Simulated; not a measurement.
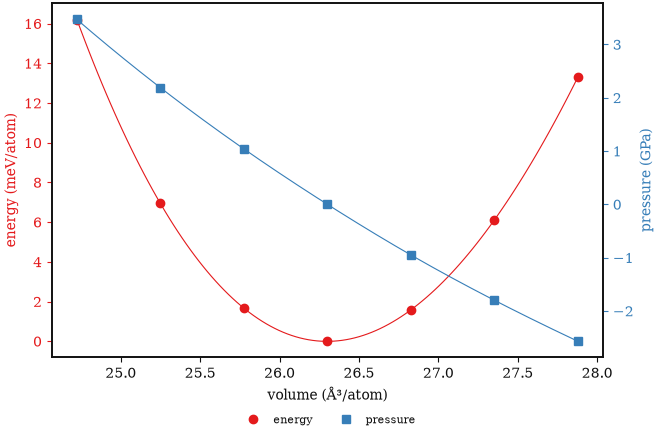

Caption: Energy and pressure against volume for MgSe, space group P6_3mc (No. 186).

A third-order Birch–Murnaghan fit gives V0 = 26.30 Å³/atom, B0 = 49.6 GPa and B′ = 4.0. The energy is 16.20 meV/atom at volume 24.72 Å³/atom and 13.31 meV/atom at 27.88 Å³/atom; the lowest computed point is at volume 26.30 Å³/atom (0.00 meV/atom), and no other minimum shows. The pressure falls from 3.47 GPa at volume 24.72 Å³/atom to −2.57 GPa at 27.88 Å³/atom, and changes sign near 26.30 Å³/atom.

Method: plane-wave DFT, no spin polarisation; energies at scaled volumes of the given cell, shape and fractions fixed, counted from the fit's minimum, third-order Birch-Murnaghan fit. Level: r2SCAN.

- k mesh: 7×7×4
- occupations: Fermi–Dirac
- smearing width: 0.05 eV
- potentials: built-in PAW
- wave cutoff: 500 eV
- density cutoff: 2000 eV

Cell as given: a = 4.221 Å, b = 4.221 Å, c = 6.817 Å, α = 90.00°, β = 90.00°, γ = 120.00°; 4 atoms.

Caveats: the atomic fractions, and in a volume scan the shape, are frozen while scaling, which makes layered, chain and framework solids too stiff.

Cost: a run of the r2SCAN equation of state behind this (4 atoms in its input) took 77 s on one thread of Intel Xeon at 2.3 GHz. The host was shared, so the time is rough. The program was a development build.
